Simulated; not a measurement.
## Geometry relaxation of GaAs (part 1 of 3)

System: GaAs (interface cell, 40 atoms in the cell).
Method: DFT PBE, scalar-relativistic, plane waves, PAW.

The structure derives from an entry of the Crystallography Open Database. The run did not end well. It belongs to a series of runs on one base structure; here: symmetric tilt boundary Sigma 5 (2 1 0), mirror on a plane, shift [0.5, 0]. Figures and captions count atoms from 1; the log counts them from 0 in places.

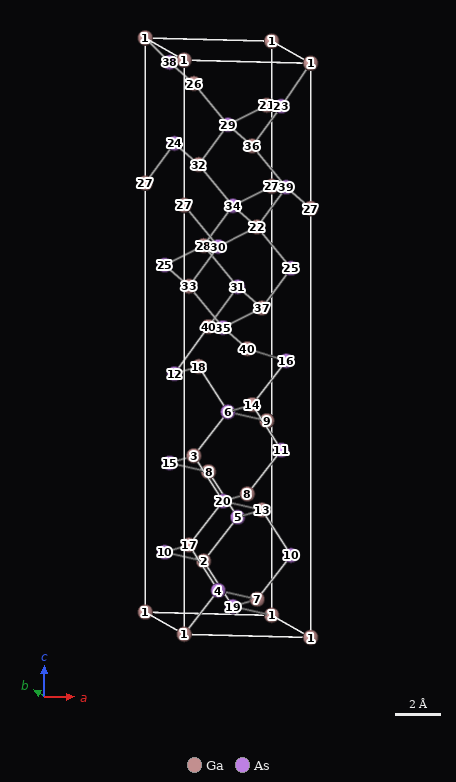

*The starting structure (ball-and-stick view of the cell of the calculation, seen slightly off an axis; atoms are numbered from 1 in the order of the input).*

Near neighbours in the crystal (not all of them lie inside the picture): Ga has 4 As at 2.49 to 2.61 Å; As has 4 Ga at 2.49 to 2.61 Å; Ga has 3 As at 2.49 Å; As has 3 Ga at 2.49 to 2.53 Å.

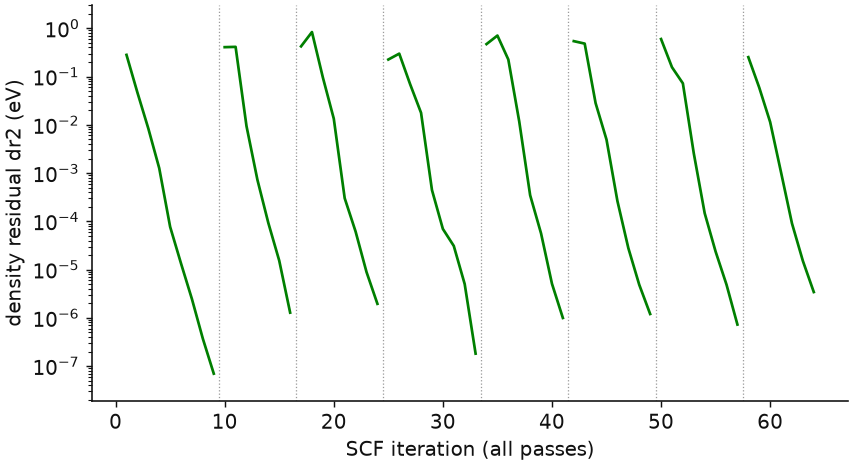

*Convergence of the self-consistent field: density residual dr2 against the SCF iteration. Dotted lines part the SCF passes that the log prints in full.*

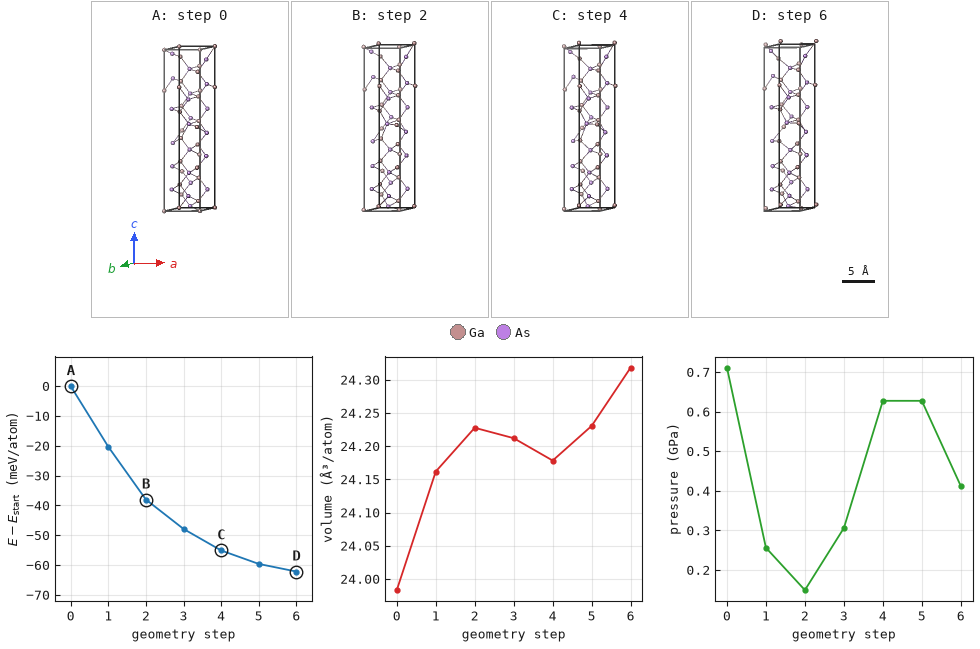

*Frames of the relaxation (ball-and-stick view of the cell of the calculation, seen at an oblique angle) above the curves, on which the letters mark them (the first geometry is step 0 here and step 1 in the log).*

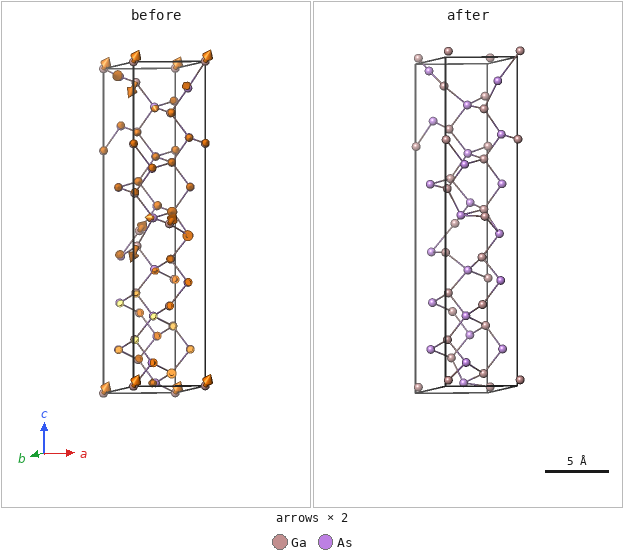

*Before (left) and after (right) the relaxation, at one scale (ball-and-stick view of the cell of the calculation, seen at an oblique angle). The orange arrows give the displacements (without the part carried along by the change of the cell), magnified 2 times.*

The run was cut off at its time limit before it had confirmed the relaxation, so the last structure need not be the relaxed one. The energy falls by 62.1 meV per atom in 6 geometry steps. The largest force component goes from 0.82 to 0.12 eV/Å. The pressure goes from 0.71 to 0.41 GPa. The largest moves relative to the cell, 0.76 Å, are those of Ga18 and Ga26. Largest moves by element: Ga 0.76 Å, As 0.59 Å. The drawn cell changes as follows: a stays at 5.745 Å, b stays at 7.037 Å, c 25.994 → 26.357 Å (+1.4 %); the volume changes by +1.4 %. Distances before and after: As19–Ga26 3.177 → 3.909 Å, As16–Ga37 3.177 → 2.567 Å, As12–Ga40 2.606 → 3.048 Å, As16–Ga40 2.531 → 2.629 Å. Among the angles that change: Ga18–As16–Ga37 87.7° → 119.0°, Ga37–As35–Ga40 109.5° → 78.7°, As4–Ga1–As38 96.4° → 122.2°. (Atoms are counted from 1 in the order of the input.)

The input and output of the run follow.

Input file:
```yaml
crystal:
  lattice:
    - [5.7453845737, 0.0, 0.0]
    - [-2.8726922868, 6.4235352318, 0.0]
    - [0.0, 0.0, 25.9941409272]
  atoms:
    - { symbol: Ga, position: [0.0, 0.0, 0.0] }
    - { symbol: Ga, position: [0.4, 0.8, 0.0988458938] }
    - { symbol: Ga, position: [0.2, 0.4, 0.2965376813] }
    - { symbol: As, position: [0.3, 0.1, 0.0741344203] }
    - { symbol: As, position: [0.7, 0.9, 0.1729803141] }
    - { symbol: As, position: [0.5, 0.5, 0.3706721016] }
    - { symbol: Ga, position: [0.7, 0.4, 0.0494229469] }
    - { symbol: Ga, position: [0.5, 0.0, 0.2471147344] }
    - { symbol: Ga, position: [0.9, 0.8, 0.3459606282] }
    - { symbol: As, position: [0.0, 0.5, 0.1235573672] }
    - { symbol: As, position: [0.8, 0.1, 0.3212491548] }
    - { symbol: As, position: [0.2, 0.9, 0.4200950485] }
    - { symbol: Ga, position: [0.8, 0.6, 0.1976917875] }
    - { symbol: Ga, position: [0.6, 0.2, 0.3953835751] }
    - { symbol: As, position: [0.1, 0.7, 0.2718262079] }
    - { symbol: As, position: [0.9, 0.3, 0.4695179954] }
    - { symbol: Ga, position: [0.1, 0.2, 0.1482688407] }
    - { symbol: Ga, position: [0.3, 0.6, 0.444806522] }
    - { symbol: As, position: [0.6, 0.7, 0.0247114734] }
    - { symbol: As, position: [0.4, 0.3, 0.222403261] }
    - { symbol: Ga, position: [0.9, 0.8, 0.8953835751] }
    - { symbol: Ga, position: [0.7, 0.4, 0.6976917875] }
    - { symbol: As, position: [0.8, 0.1, 0.9200950485] }
    - { symbol: As, position: [0.2, 0.9, 0.8212491548] }
    - { symbol: As, position: [0.0, 0.5, 0.6235573672] }
    - { symbol: Ga, position: [0.2, 0.4, 0.944806522] }
    - { symbol: Ga, position: [0.0, 0.0, 0.7471147344] }
    - { symbol: Ga, position: [0.4, 0.8, 0.6482688407] }
    - { symbol: As, position: [0.5, 0.5, 0.8706721016] }
    - { symbol: As, position: [0.3, 0.1, 0.6729803141] }
    - { symbol: As, position: [0.7, 0.9, 0.5741344203] }
    - { symbol: Ga, position: [0.3, 0.6, 0.7965376813] }
    - { symbol: Ga, position: [0.1, 0.2, 0.5988458938] }
    - { symbol: As, position: [0.6, 0.7, 0.722403261] }
    - { symbol: As, position: [0.4, 0.3, 0.5247114734] }
    - { symbol: Ga, position: [0.6, 0.2, 0.8459606282] }
    - { symbol: Ga, position: [0.8, 0.6, 0.5494229469] }
    - { symbol: As, position: [0.1, 0.7, 0.9695179954] }
    - { symbol: As, position: [0.9, 0.3, 0.7718262079] }
    - { symbol: Ga, position: [0.5, 0.0, 0.5] }
basis:
  ecutwfc: 420
kpoints:
  mp_grid: { grid: [6, 6, 2] }
hamiltonian:
  xc: pbe
scf:
  occupations: { method: gaussian, width: 0.05 }
output:
  forces: true
  stress: true
  eigenvalues: true
  populations: true
relax:
  adjacent_minimum: "off"
  f_tol: 0.02
  max_steps: 60
  cell: { fix: [a, b, alpha, beta, gamma], stress_tol: 0.1 }
```

Command:
```bash
dft run input.yaml --threads 4 --pin off --max-ram 12288MiB --backend cpu --events-out ev --progress --plain --runs-dir out
```

The program's output:
```
Engine: dft, x86_64-unknown-linux-gnu
Pseudopotentials: kind: paw
Pseudopotential: Ga, paw, valence charge 13, recommended cutoff 420 eV (normal), Ga.paw
Pseudopotential: As, paw, valence charge 15, recommended cutoff 420 eV (normal), As.paw
Functional definition: PBE
  parameter kappa = 0.804
  parameter beta = 0.06672455060314922
  exchange = pbe_x(kappa = kappa, mu = beta*pi^2/3)
  correlation = pbe_c(beta = beta)
Crystal: 40 atoms, lattice volume = 959.331 Å³
Basis set: ecut = 420 eV, 18735 PW (Γ), exchange–correlation on 80×96×360 points (8 copies of the dense FFT grid, shifted against one another)
Bands: 336, of which v1, the nominal top of the filled ones, is band 280 counted from 1 (279 counted from 0)
Symmetry: 2 space group operations
Space group: Cc (ITA 9), of the structure as read, at distance tolerance 9.9e-5 Å
k-points: 26 of 72 (time reversal used)
Non-local potential: Ga, projectors of the file, l = 0: 2, l = 1: 2, l = 2: 3, l = 3: 1
Non-local potential: As, projectors of the file, l = 0: 2, l = 1: 2, l = 2: 3, l = 3: 1
PAW form: soft (Blöchl's): semilocal exchange-correlation on the pseudo side does not see the compensation charge
PAW one-centre angular grid: Ga, 590 points (default); XC on 64 Gauss nodes
PAW one-centre angular grid: As, 590 points (default); XC on 64 Gauss nodes
Initial density: superposition of atomic densities (neutral atoms: chi_scale 0, normalization atom), corrected by the library's trained network
Initial wavefunctions: pseudopotential atomic-orbital guess
Functional: x = pbe(κ = 0.804, μ = 0.2195149727645171), c = pbe(β = 0.06672455060314922)
SCF iter   1: F=—  HF=-172788.582303 eV  |F-HF|=—  |Δ(HF+E_count)|=         —  Δρ=3.28e-3  dr2=2.81e-1  ethr=1.77e-3  ⟨swp⟩=6.0  Hψ=30864  notcnv=0  defer=73
preconditioner: auto → LDOS  [metal: Δε(μ)=0.036 eV  Ē_g=14.089 eV  σ=0.050 eV  W_gap=0.36  n_scr=258 (ndim 8)  ℏωp=22.7 eV  f_vac=0.091  D(μ)=11.31/eV (n_scr^D=58)  β→1.0]
SCF iter   2: F=—  HF=-172788.538329 eV  |F-HF|=—  |Δ(HF+E_count)|=   4.40e-2  Δρ=1.72e-3  dr2=4.66e-2  ethr=5.02e-5  ⟨swp⟩=2.0  Hψ=14907  notcnv=0  defer=1275
SCF iter   3: F=—  HF=-172788.526169 eV  |F-HF|=—  |Δ(HF+E_count)|=   1.22e-2  Δρ=7.70e-4  dr2=8.38e-3  ethr=8.31e-6  ⟨swp⟩=2.0  Hψ=13406  notcnv=0  defer=1275
SCF iter   4: F=—  HF=-172788.522408 eV  |F-HF|=—  |Δ(HF+E_count)|=   3.76e-3  Δρ=2.11e-4  dr2=1.26e-3  ethr=1.50e-6  ⟨swp⟩=2.0  Hψ=12142  notcnv=0  defer=1275
SCF iter   5: F=—  HF=-172788.522280 eV  |F-HF|=—  |Δ(HF+E_count)|=   1.27e-4  Δρ=6.59e-5  dr2=7.68e-5  ethr=2.24e-7  ⟨swp⟩=2.0  Hψ=9100  notcnv=0  defer=1275
SCF iter   6: F=—  HF=-172788.522289 eV  |F-HF|=—  |Δ(HF+E_count)|=   8.12e-6  Δρ=2.29e-5  dr2=1.33e-5  ethr=1.37e-8  ⟨swp⟩=2.0  Hψ=11876  notcnv=0  defer=1275
SCF iter   7: F=—  HF=-172788.522288 eV  |F-HF|=—  |Δ(HF+E_count)|=   1.56e-7  Δρ=9.36e-6  dr2=2.44e-6  ethr=2.38e-9  ⟨swp⟩=2.0  Hψ=12619  notcnv=0  defer=1275
SCF iter   8: F=—  HF=-172788.522288 eV  |F-HF|=—  |Δ(HF+E_count)|=   1.82e-7  Δρ=4.43e-6  dr2=3.68e-7  ethr=4.36e-10  ⟨swp⟩=2.0  Hψ=12153  notcnv=0  defer=1275
SCF iter   9: F=-172788.522288 eV  HF=-172788.522288 eV  |F-HF|=5.00e-8  |Δ(HF+E_count)|=   6.23e-8  Δρ=1.85e-6  dr2=6.96e-8  ethr=1.79e-11  ⟨swp⟩=9.0  Hψ=40642  notcnv=0
SCF 1 converged in 9 iterations: F = -172788.522288 eV  dr2 = 6.96e-8
  greatest PAW one-centre occupation: 0.999 electrons in one spin orbital (limit 2), on the As atom at site 15 (counted from 0), in its partial waves of l = 2
relax step   1: F+E_penalty+E_count = -172788.52228810 eV  Δ(F+E_penalty+E_count) = +0.000e0 eV  max|allowed force component| = 8.161e-1 eV/Å  Δτ_max = 0.0000 Å  P = +0.711 GPa  Ω = 959.331 Å³  fix = [a, b, alpha, beta, gamma]  reactions: a +0.955, b +0.206 GPa; alpha -0.018, beta +0.044, gamma +0.335 GPa/rad  (9 SCF iters, dr2 threshold 1.00e-7 eV, accepted)
Crystal: 40 atoms, lattice volume = 966.474 Å³
Basis set: ecut = 420 eV, 18911 PW (Γ), exchange–correlation on 80×96×360 points (8 copies of the dense FFT grid, shifted against one another)
Initial density: handed on by an earlier stage of this run
Initial wavefunctions: those handed on with the density
iter 1 solved again at ethr=7.23e-5 eV; its pass at ethr=3.10e-3 eV (dr2=4.05e-1 eV) is discarded
SCF iter   1: F=—  HF=-172789.403000 eV  |F-HF|=—  |Δ(HF+E_count)|=         —  Δρ=6.83e-3  dr2=4.06e-1  ethr=7.23e-5  ⟨swp⟩=3.0  Hψ=31516  notcnv=0
preconditioner: auto → LDOS  [metal: Δε(μ)=0.016 eV  Ē_g=14.061 eV  σ=0.050 eV  W_gap=0.18  n_scr=258 (ndim 8)  ℏωp=22.7 eV  f_vac=0.090  D(μ)=5.37/eV (n_scr^D=10)  β→1.0]
SCF iter   2: F=—  HF=-172789.411099 eV  |F-HF|=—  |Δ(HF+E_count)|=   8.10e-3  Δρ=3.38e-3  dr2=4.12e-1  ethr=7.23e-5  ⟨swp⟩=4.0  Hψ=16866  notcnv=0
SCF iter   3: F=—  HF=-172789.335986 eV  |F-HF|=—  |Δ(HF+E_count)|=   7.51e-2  Δρ=6.40e-4  dr2=9.37e-3  ethr=7.23e-5  ⟨swp⟩=3.4  Hψ=15115  notcnv=0  defer=47
SCF iter   4: F=—  HF=-172789.335300 eV  |F-HF|=—  |Δ(HF+E_count)|=   6.87e-4  Δρ=1.84e-4  dr2=7.25e-4  ethr=1.67e-6  ⟨swp⟩=2.0  Hψ=13578  notcnv=0  defer=47
SCF iter   5: F=—  HF=-172789.335261 eV  |F-HF|=—  |Δ(HF+E_count)|=   3.82e-5  Δρ=7.08e-5  dr2=9.25e-5  ethr=1.29e-7  ⟨swp⟩=2.0  Hψ=14220  notcnv=0  defer=47
SCF iter   6: F=—  HF=-172789.335267 eV  |F-HF|=—  |Δ(HF+E_count)|=   5.70e-6  Δρ=2.97e-5  dr2=1.53e-5  ethr=1.65e-8  ⟨swp⟩=2.0  Hψ=13181  notcnv=0  defer=47
SCF iter   7: F=-172789.335269 eV  HF=-172789.335269 eV  |F-HF|=4.41e-7  |Δ(HF+E_count)|=   1.58e-6  Δρ=9.91e-6  dr2=1.28e-6  ethr=7.14e-10  ⟨swp⟩=6.6  Hψ=36140  notcnv=0
SCF 2 converged in 7 iterations: F = -172789.335269 eV  dr2 = 1.28e-6
relax step   2: F+E_penalty+E_count = -172789.33526908 eV  Δ(F+E_penalty+E_count) = -8.130e-1 eV  max|allowed force component| = 5.300e-1 eV/Å  Δτ_max = 0.1949 Å  P = +0.256 GPa  Ω = 966.474 Å³  energy of the carried Pulay correction = -1.411e-3 eV  fix = [a, b, alpha, beta, gamma]  reactions: a +0.700, b +0.044 GPa; alpha -0.118, beta +0.288, gamma +0.294 GPa/rad  (7 SCF iters, dr2 threshold 4.00e-6 eV, accepted)
Crystal: 40 atoms, lattice volume = 969.111 Å³
Basis set: ecut = 420 eV, 18955 PW (Γ), exchange–correlation on 80×96×360 points (8 copies of the dense FFT grid, shifted against one another)
iter 1 solved again at ethr=7.60e-5 eV; its pass at ethr=3.10e-3 eV (dr2=4.25e-1 eV) is discarded
SCF iter   1: F=—  HF=-172790.127097 eV  |F-HF|=—  |Δ(HF+E_count)|=         —  Δρ=8.12e-3  dr2=4.22e-1  ethr=7.60e-5  ⟨swp⟩=3.0  Hψ=31812  notcnv=0
preconditioner: auto → LDOS  [metal: Δε(μ)=0.058 eV  Ē_g=14.061 eV  σ=0.050 eV  W_gap=0.49  n_scr=258 (ndim 8)  ℏωp=22.6 eV  f_vac=0.093  D(μ)=1.08/eV (n_scr^D=2)  β→1.0]
SCF iter   2: F=—  HF=-172790.208225 eV  |F-HF|=—  |Δ(HF+E_count)|=   8.11e-2  Δρ=4.25e-3  dr2=8.35e-1  ethr=7.54e-5  ⟨swp⟩=4.9  Hψ=18773  notcnv=0  defer=1
SCF iter   3: F=—  HF=-172790.055132 eV  |F-HF|=—  |Δ(HF+E_count)|=   1.53e-1  Δρ=1.10e-3  dr2=9.55e-2  ethr=7.54e-5  ⟨swp⟩=4.4  Hψ=16231  notcnv=0  defer=151
SCF iter   4: F=—  HF=-172790.045065 eV  |F-HF|=—  |Δ(HF+E_count)|=   1.01e-2  Δρ=4.73e-4  dr2=1.34e-2  ethr=1.71e-5  ⟨swp⟩=1.2  Hψ=9952  notcnv=0  defer=279
SCF iter   5: F=—  HF=-172790.043118 eV  |F-HF|=—  |Δ(HF+E_count)|=   1.95e-3  Δρ=1.38e-4  dr2=3.01e-4  ethr=2.39e-6  ⟨swp⟩=2.0  Hψ=9029  notcnv=0  defer=279
SCF iter   6: F=—  HF=-172790.043236 eV  |F-HF|=—  |Δ(HF+E_count)|=   1.18e-4  Δρ=6.14e-5  dr2=6.13e-5  ethr=5.37e-8  ⟨swp⟩=2.0  Hψ=12276  notcnv=0  defer=279
SCF iter   7: F=—  HF=-172790.043244 eV  |F-HF|=—  |Δ(HF+E_count)|=   7.68e-6  Δρ=2.26e-5  dr2=8.90e-6  ethr=1.10e-8  ⟨swp⟩=2.0  Hψ=11058  notcnv=0  defer=279
SCF iter   8: F=-172790.043243 eV  HF=-172790.043245 eV  |F-HF|=1.51e-6  |Δ(HF+E_count)|=   7.44e-7  Δρ=7.01e-6  dr2=1.95e-6  ethr=7.14e-10  ⟨swp⟩=9.0  Hψ=37672  notcnv=0
SCF 3 converged in 8 iterations: F = -172790.043243 eV  dr2 = 1.95e-6
  greatest PAW one-centre occupation: 0.999 electrons in one spin orbital (limit 2), on the As atom at site 18 (counted from 0), in its partial waves of l = 2
relax step   3: F+E_penalty+E_count = -172790.04324300 eV  Δ(F+E_penalty+E_count) = -7.080e-1 eV  max|allowed force component| = 4.853e-1 eV/Å  Δτ_max = 0.1923 Å  P = +0.149 GPa  Ω = 969.111 Å³  energy of the carried Pulay correction = -1.930e-3 eV  fix = [a, b, alpha, beta, gamma]  reactions: a +0.734, b +0.194 GPa; alpha -0.150, beta +0.367, gamma +0.242 GPa/rad  (8 SCF iters, dr2 threshold 4.00e-6 eV, accepted)
```

The PBE cell relaxation behind this (40 atoms in its input) was stopped at its time limit after 31 min of wall time on 4 threads of Intel Xeon 6975P-C (Granite Rapids), with a peak memory of 8.9 GiB. The host was shared with other jobs. The program was a development build.
